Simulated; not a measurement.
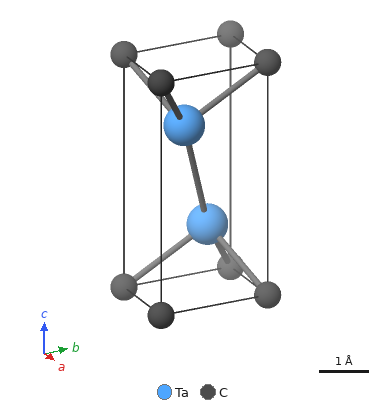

Structure drawing (ball-and-stick), viewed slightly off an axis. The frame is the conventional unit cell; atoms at its boundary are shown with their periodic copies. Cell: a = 3.10 Å, b = 3.10 Å, c = 4.92 Å, α = 90.00°, β = 90.00°, γ = 120.00°.

Origin of the cell: a measured structure from the Crystallography Open Database. Earlier steps of the study may have refined or changed the cell and positions. It was run through an electronic-structure code as a DFT input.

State composition, symmetry and coordination.

Answer. Formula: Ta2C. The lattice is primitive hexagonal and the space group P-3m1 (No. 164). Content of the cell: 2 Ta, 1 C (Z = 1). Within bonding distance, the neighbour counts come to Ta 15 and C 6.

Results below were computed with an electronic-structure code, DFT PBEsol, scalar-relativistic, plane waves, PAW; the settings were a kinetic-energy cutoff of 420 eV, k-points on an 18×18×8 grid, Gaussian smearing of 0.1 eV, no spin polarisation.

How large a gap does the method give, if there is one?

Answer. No gap: in this calculation bands cross the Fermi level.

What net charge does each kind of atom have (Bader)?

Answer. Ta +0.94 e; C -1.88 e.

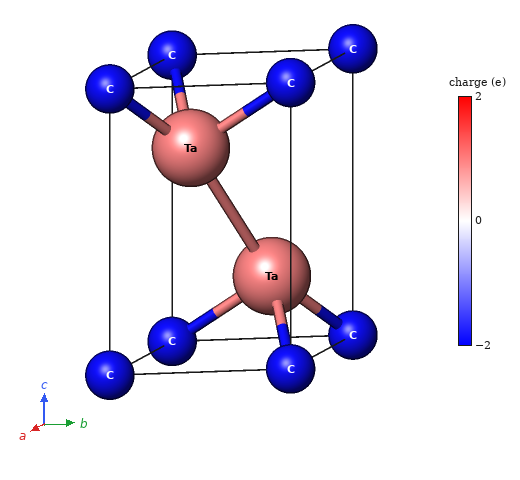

The atoms coloured by those charges. The run's cell of 3 atoms is drawn.

Is the structure relaxed at this level of theory?

Answer. Yes. All forces vanish to within 0.01 eV/Å. The pressure is 0.0 GPa, close to zero.

Cost: a run of the PBEsol single point behind this (3 atoms in its input) needed 60 s of wall time on one thread of Intel Xeon Platinum 8488C (Sapphire Rapids), with a peak memory of 0.68 GiB. The command was `dft run input.yaml --threads 1 --pin off --max-ram 2560MiB --backend cpu --events-out ev --progress --plain --runs-dir out`. The host was shared, so the time is rough. The program was a development build.
